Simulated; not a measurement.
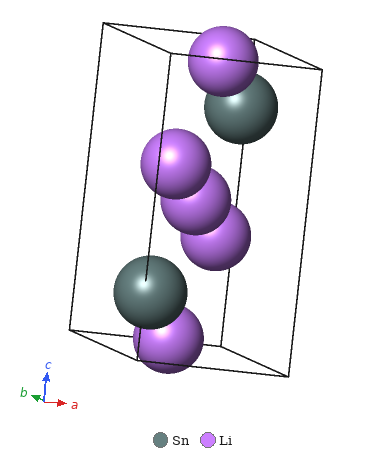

This spheres-only model is shown slightly off an axis. The simulation cell is drawn as a box.

```xyz
7
Lattice="2.3675 4.1007 0.0000 -2.3675 4.1007 0.0000 0.0000 -2.7338 6.6032" Properties=species:S:1:pos:R:3 pbc="T T T"
Sn    0.0000    0.0000    1.4401
Sn    0.0000    5.4676    5.1630
Li    0.0000    2.7338    3.3016
Li    0.0000    0.0000    4.1600
Li    0.0000    5.4676    2.4432
Li    0.0000    2.7338    0.3698
Li    0.0000    2.7338    6.2334
```

Method used: DFT, PAW plane waves, r2SCAN. It ran with 500 eV cutoff, 6×6×6 k-mesh, Gaussian smearing of 0.053 eV, no spin polarisation.

What charge does Bader's analysis assign to each element?

Answer. Li +0.85 e; Sn -2.13 e.

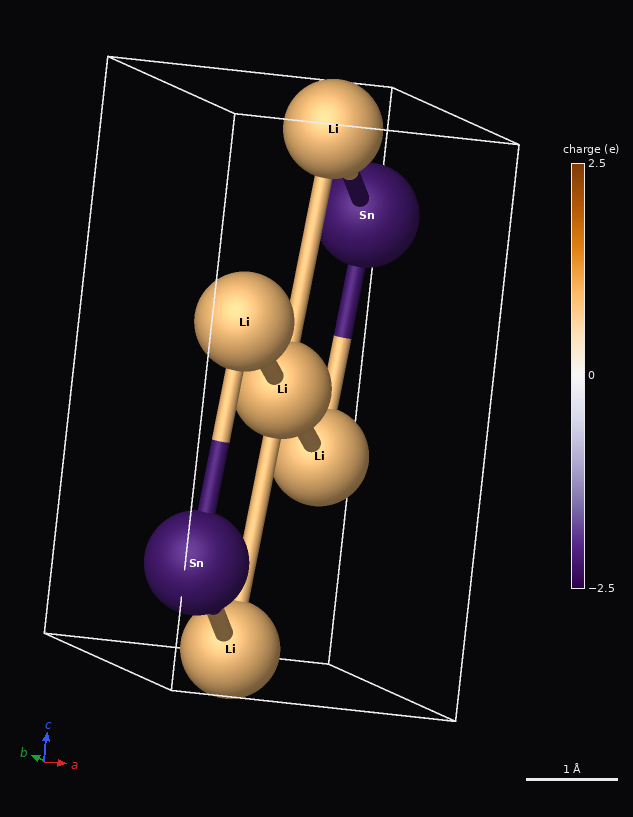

The atoms coloured by those charges.

What is drawn is a structure as deposited in the Crystallography Open Database, scaled to 99.7 % of the listed volume; it hasn't been relaxed. It was the input of a calculation with the program.

Timing: the run behind this (7 atoms in its input) took 46 s on one thread (processor not recorded). The program was a development build.
